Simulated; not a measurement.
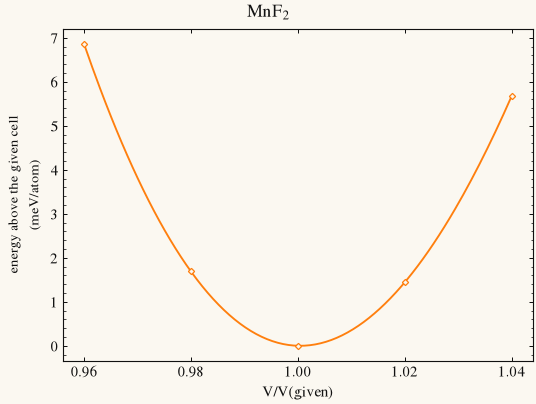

The picture above shows the energy above the given cell against V/V(given) for MnF₂, space group P4_2/mnm (No. 136).

The given structure:
```yaml
crystal:
  lattice:
    - [4.88640, 0.00000, 0.00000]
    - [0.00000, 4.88640, 0.00000]
    - [0.00000, 0.00000, 3.32252]
  atoms:
    - { symbol: Mn, position: [0.00000, 0.00000, 0.00000] }
    - { symbol: Mn, position: [0.50000, 0.50000, 0.50000] }
    - { symbol: F, position: [0.30503, 0.30503, 0.00000] }
    - { symbol: F, position: [0.19497, 0.80503, 0.50000] }
    - { symbol: F, position: [0.69497, 0.69497, 0.00000] }
    - { symbol: F, position: [0.80503, 0.19497, 0.50000] }
```

Calculation: plane-wave density functional theory, PAW datasets, Gaussian smearing 0.05 eV: equation of state, the given zero-pressure cell scaled in volume with shape and atoms relaxed (as far as symmetry leaves them free). Level: r2SCAN+U, collinear spin. Hubbard U_eff: Mn 1.9 eV. The state reached is ferromagnetic.

```json
{"setting": "exact exchange fraction", "value": "0"}
{"setting": "fraction rule", "value": "fixed"}
{"setting": "exchange screening", "value": "0 1/Å"}
{"setting": "wave cutoff", "value": "500 eV"}
{"setting": "k mesh", "value": "6×6×8"}
```

V(given) is 13.22 Å³/atom.

From this curve and the settings, what does the calculation give for the pressure at the same points?

The pressure falls from 4.28 GPa at V/V(given) 0.96 to −3.32 GPa at 1.04, and changes sign near 1.00.

| V/V(given) | pressure (GPa) |
| --- | --- |
| 0.96 | 4.28 |
| 0.98 | 2.04 |
| 1.00 | 0.01 |
| 1.02 | −1.74 |
| 1.04 | −3.32 |

Keep in mind: state of the open shells carried from another run.

Cost: 5 of the runs behind this (r2SCAN+U fixed-volume relaxation; inputs of 6 atoms) took 43 to 57 s of wall time each (median 51 s), on 4 threads of Arm Neoverse V2. Launch command: `dft run input.yaml --threads 4 --pin off --max-ram 8192MiB --backend cpu --events-out ev --progress --plain --runs-dir out`. The hosts were shared with other jobs. The program was a development build.
